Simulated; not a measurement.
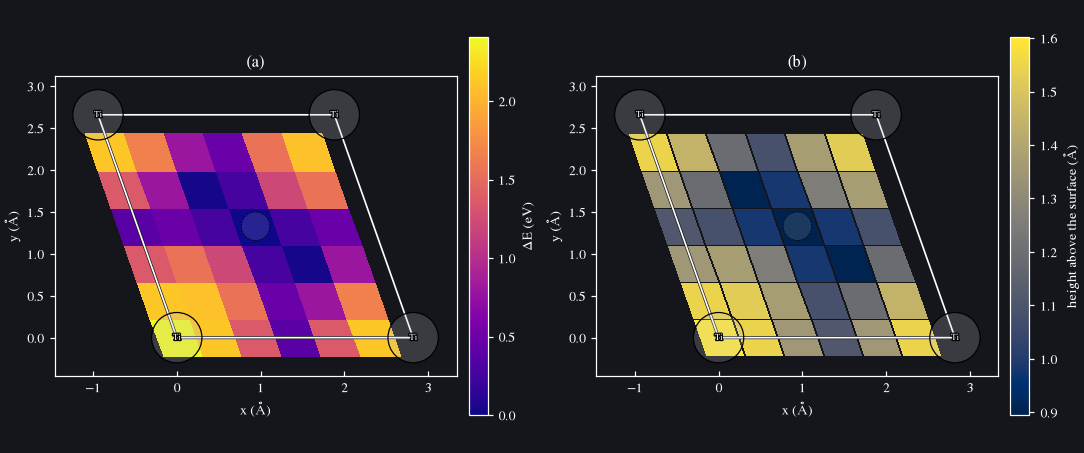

O on a Ti(110) slab cut from the Im-3m phase, its upper half relaxed before the scan (3 atoms of substrate and one adsorbate in a 1 × 1 cell). O is moved over the surface cell; relaxed at each place: the height of the adsorbate's atoms; substrate rigid; the origin of the map has the adsorbate above Ti3. Places are given modulo a cell vector. The map is drawn in real space over the plane of the surface. The scan uses a 6 × 6 grid; 13 points were computed and 23 follow by symmetry. Energies: eV, counted from the lowest grid point. With one adsorbate in each 1 × 1 cell, its nearest image is 2.8 Å away, so neighbouring adsorbates interact. The runs have no spin polarisation; a magnetic state may lie lower. Level of theory: DFT PBE, scalar-relativistic, plane waves, PAW. Settings: cutoff 420 eV, k-mesh 10×10×1, gaussian smearing 0.1 eV, no spin polarisation.

Panel (a) is the energy; panel (b) is the computed height above the surface, in Å.

The picture shows one coloured cell a grid point, labelled circles for the atoms of the top layer and small ones for the second layer, the outline of one cell of the plane.

### How does the height above the surface vary over the map, and what is it at the lowest grid point?

It runs from 0.89 Å at a bridge site between two Ti atoms, over a second-layer Ti atom, (3/6, 3/6) of the cell vectors to 1.60 Å at the top site over a surface Ti atom, (0/6, 0/6) of the cell vectors. At the lowest grid point, a bridge site between two Ti atoms, over a second-layer Ti atom, (3/6, 3/6) of the cell vectors, it is 0.89 Å.

```tsv
second ↓, first →	0/6	1/6	2/6	3/6	4/6	5/6
5/6	1.55	1.45	1.19	1.08	1.37	1.52
4/6	1.35	1.19	0.90	0.98	1.26	1.37
3/6	1.11	1.08	0.98	0.89	0.98	1.08
2/6	1.35	1.37	1.26	0.98	0.90	1.19
1/6	1.55	1.52	1.37	1.08	1.19	1.45
0/6	1.60	1.55	1.35	1.11	1.35	1.55
```

PAW datasets: the set soft_1.

A run of the calculation behind this (4 atoms in its input) took 20 min of wall time on one thread of Arm Neoverse V2. Command: `dft run input.yaml --threads 1 --pin off --max-ram 3072MiB --backend cpu --events-out ev --progress --plain --runs-dir out`. The host was shared with other jobs. The program was a development build.
